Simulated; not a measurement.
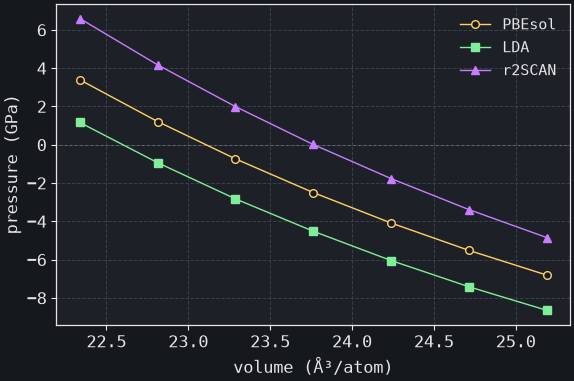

The plot gives the computed pressure against volume, with one curve for each functional, for ZrS₂ (space group P-3m1).

Method: all-electron LAPW DFT, no spin polarisation; energies at scaled volumes of the given cell, shape and fractions fixed, counted from the fit's minimum, third-order Birch-Murnaghan fit. All runs: no spin polarisation.

```json
{"setting": "k mesh", "value": "8×8×5"}
{"setting": "occupations", "value": "Fermi–Dirac"}
{"setting": "smearing width", "value": "0.05 eV"}
{"setting": "potentials", "value": "all electron LAPW, scalar relativistic"}
```

Give the values behind the plot as a table.

PBEsol:
```json
{"volume (Å³/atom)": "22.34", "pressure (GPa)": "3.39"}
{"volume (Å³/atom)": "22.81", "pressure (GPa)": "1.21"}
{"volume (Å³/atom)": "23.29", "pressure (GPa)": "-0.74"}
{"volume (Å³/atom)": "23.76", "pressure (GPa)": "-2.50"}
{"volume (Å³/atom)": "24.24", "pressure (GPa)": "-4.09"}
{"volume (Å³/atom)": "24.71", "pressure (GPa)": "-5.52"}
{"volume (Å³/atom)": "25.19", "pressure (GPa)": "-6.81"}
```

LDA:
```json
{"volume (Å³/atom)": "22.34", "pressure (GPa)": "1.16"}
{"volume (Å³/atom)": "22.81", "pressure (GPa)": "-0.94"}
{"volume (Å³/atom)": "23.29", "pressure (GPa)": "-2.83"}
{"volume (Å³/atom)": "23.76", "pressure (GPa)": "-4.52"}
{"volume (Å³/atom)": "24.24", "pressure (GPa)": "-6.05"}
{"volume (Å³/atom)": "24.71", "pressure (GPa)": "-7.42"}
{"volume (Å³/atom)": "25.19", "pressure (GPa)": "-8.65"}
```

r2SCAN:
```json
{"volume (Å³/atom)": "22.34", "pressure (GPa)": "6.59"}
{"volume (Å³/atom)": "22.81", "pressure (GPa)": "4.17"}
{"volume (Å³/atom)": "23.29", "pressure (GPa)": "1.99"}
{"volume (Å³/atom)": "23.76", "pressure (GPa)": "0.01"}
{"volume (Å³/atom)": "24.24", "pressure (GPa)": "-1.77"}
{"volume (Å³/atom)": "24.71", "pressure (GPa)": "-3.39"}
{"volume (Å³/atom)": "25.19", "pressure (GPa)": "-4.85"}
```

Keep in mind: shape and atomic fractions are frozen while scaling, which makes layered, chain and framework solids too stiff.

Wall times with 3 atoms in the input: PBEsol equation of state, 62 s on 2 threads of Arm Neoverse V1; LDA equation of state, 1.7 min on 2 threads of AMD EPYC 7R43 (Zen 3); r2SCAN equation of state, 2.1 min on 2 threads of AMD EPYC 7R43 (Zen 3). This isn't a like-for-like benchmark. The hosts were shared with other jobs. The program was a development build.
